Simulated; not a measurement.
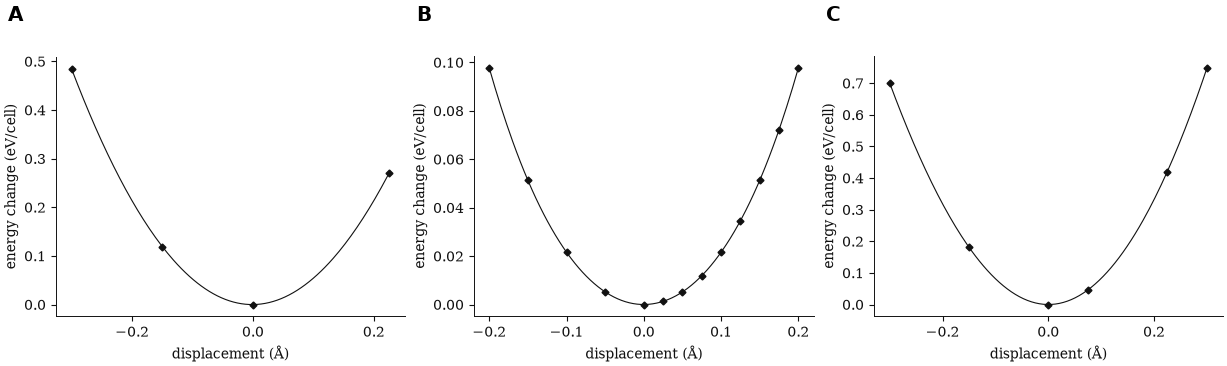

Each panel shows the energy change against displacement for one of these solids: AlGaN₂, P3m1 (No. 156), 10.9 Å³/atom, moved element Ga, direction [0.57735, 0.57735, 0.57735]; HfO₂, Fm-3m (No. 225), 11.2 Å³/atom, moved element Hf, direction [1.0, 0.0, 0.0]; ScAl₃, Pm-3m (No. 221), 17.0 Å³/atom, moved element Al, direction [0.70711, 0.70711, 0.0].

Computed with an electronic-structure code: all atoms of one element of a crystal moved along a line, all else fixed, by plane-wave density functional theory with PAW datasets, free energies less that of the undisturbed cell, pressure positive in compression; scalar-relativistic. Level: r2SCAN, no spin polarisation.

Which panel belongs to which solid?

Answer. A is ScAl₃ (energy change from 0.0000 eV/cell to 0.4843 eV/cell); B is HfO₂ (energy change from 0.0000 eV/cell to 0.0977 eV/cell); C is AlGaN₂ (energy change from 0.0000 eV/cell to 0.7482 eV/cell).

For HfO₂, limits of the calculation: reference crystal is not relaxed.

Timing: 19 of the runs behind this (r2SCAN single point; inputs of 3 to 4 atoms) needed 4 s to 2.7 min of wall time each (median 24 s), on 1 to 2 threads of various Arm Neoverse and Intel Xeon processors. The hosts were shared, and the program was a development build.
